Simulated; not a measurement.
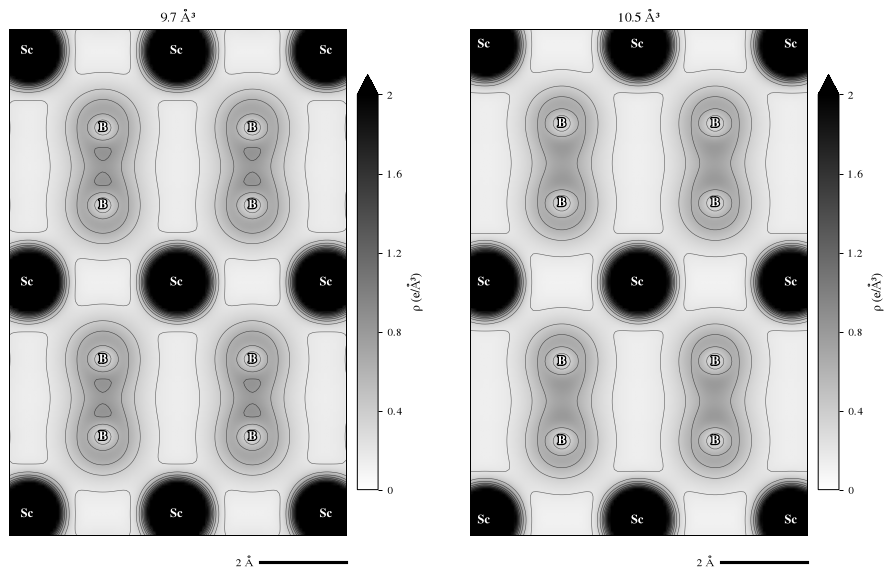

ScB₂. The valence charge density (pseudo) of cells scaled evenly to different volumes (given per atom above each panel), on the (110) plane of each (indices in the axes of the cell below), at one length scale and on one colour scale.

The calculation used Kohn-Sham DFT of a periodic cell, PBE, built-in PAW.

The density is the valence pseudo-density of a PAW calculation; it isn't the true density close to the nuclei.

The largest cell:

```
Sc B
1.0
     3.19145    0.00000    0.00000
    -1.59573    2.76388    0.00000
     0.00000    0.00000    3.56632
Sc B
1 2
Direct
  0.00000 0.00000 0.00000
  0.66667 0.33333 0.50000
  0.33333 0.66667 0.50000
```

| volume (Å³/atom) | B–B contact in the plane (Å) | ρ at its midpoint (e/Å³) | pressure (GPa) | 
| --- | --- | --- | --- |
| 9.68 | 1.794 | 0.781 | 7.6 | 
| 10.28 | 1.831 | ? | ? | 
| 10.49 | 1.843 | 0.722 | −7.7 | 

Question: What values belong in the row with question marks?

Answer: Over the known rows ln ρ falls by 1.60 per Å of B–B distance (the line through the two), which gives 0.736 e/Å³ at 1.831 Å; the calculation gives 0.736 e/Å³. For the pressure, a straight line in volume between the neighbouring rows gives −3.7 GPa; the calculation gives −4.4, lower because pressure rises ever faster on compression.

Timing: 3 timed runs behind this (PBE single point; inputs of 3 atoms) took 1.2 s of wall time each, on 2 threads of Arm Neoverse V1. Launch command: `dft run input.yaml --threads 2 --pin off --max-ram 5120MiB --backend cpu --events-out ev --progress --plain --runs-dir out`. The hosts were shared with other jobs. The program was a development build.
